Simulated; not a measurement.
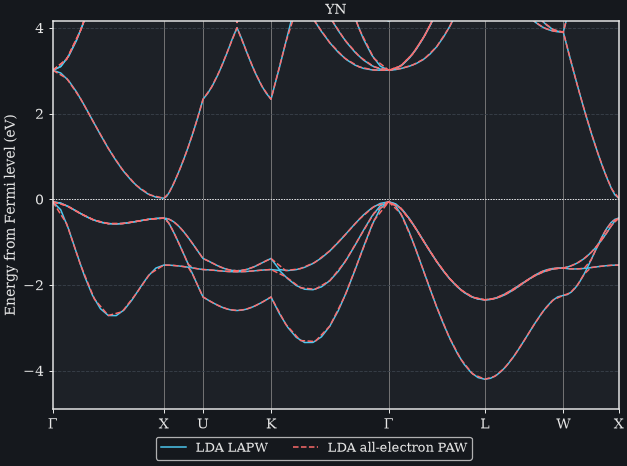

Band structures of YN, space group Fm-3m (No. 225), 2 atoms in the cell, by two methods on the same cell. Each is counted from its own Fermi level.

Question: What changes from one method to the other?

Answer: LDA LAPW gives a gap of 0.08 eV along the path and LDA all-electron PAW gives a gap of 0.08 eV along the path.

Settings. LDA LAPW: DFT, LDA, all-electron LAPW, scalar-relativistic, no spin polarisation, 9×9×9 k mesh. LDA all-electron PAW: DFT, LDA, all-electron PAW with datasets made for the crystal, scalar-relativistic, no spin polarisation, 9×9×9 k mesh, 280 eV cutoff.

Run times: of two timed runs behind this, the shorter took 4.4 s of wall time and the longer 6.3 s, on one thread of Intel Xeon 6975P-C (Granite Rapids). Shared hosts; development build.
